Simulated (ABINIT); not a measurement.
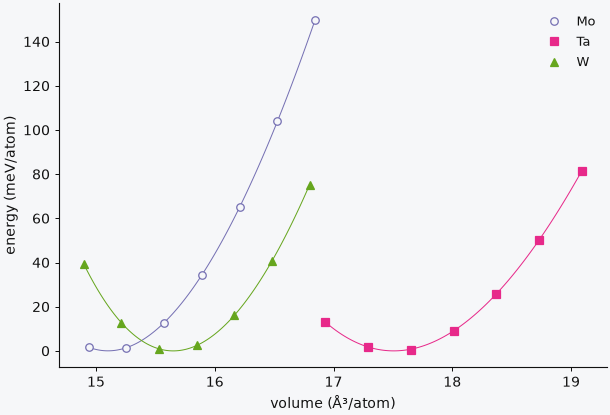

The picture above shows the energy against volume, with one curve for each element, for Mo, Ta and W (all in space group Im-3m (No. 229)).

Computed with ABINIT 10.8.3: plane-wave DFT, no spin polarisation; energies at scaled volumes of the given cell, shape and fractions fixed, counted from the fit's minimum, third-order Birch-Murnaghan fit. Level: revPBE with D3(BJ).

occupations Fermi–Dirac; smearing width 0.05 eV; potentials JTH PAW PBE v2.0; wave cutoff 408.2 eV.

Settings that differ: Mo: k mesh 12×12×12; Ta: k mesh 11×11×11; W: k mesh 12×12×12.

Question: Order the curves by fitted equilibrium volume, smallest first.

Answer: Mo 15.101, W 15.650, Ta 17.507 Å³/atom.

Question: Order the curves by fitted bulk modulus, smallest first.

Answer: Ta 209.4, Mo 292.6, W 321.1 GPa.

Note: pressures at fixed basis lie under the slope of the energies; the cutoff is too low for a sound stress, which is left out (Ta, W).

The computed values:

Mo:
```
volume (Å³/atom)  energy (meV/atom)
           14.94                  2
           15.26                  1
           15.57                 13
           15.89                 34
           16.21                 65
           16.53                104
           16.85                150
```

Ta:
```
volume (Å³/atom)  energy (meV/atom)
           16.93              13.11
           17.29               1.86
           17.65               0.60
           18.01               9.15
           18.37              25.83
           18.73              50.07
           19.09              81.55
```

W:
```
volume (Å³/atom)  energy (meV/atom)
           14.90              39.46
           15.21              12.73
           15.53               0.96
           15.85               2.46
           16.16              16.09
           16.48              40.54
           16.80              75.16
```

Cost: 3 timed runs behind this (revPBE+D3(BJ) equation of state) took 36 to 39 s of wall time each, on one thread of AMD EPYC 7R43 (Zen 3) or Arm Neoverse V1. Launch command: `abinit run.abi > log 2>&1`. The hosts were shared with other jobs, which can slow a run.
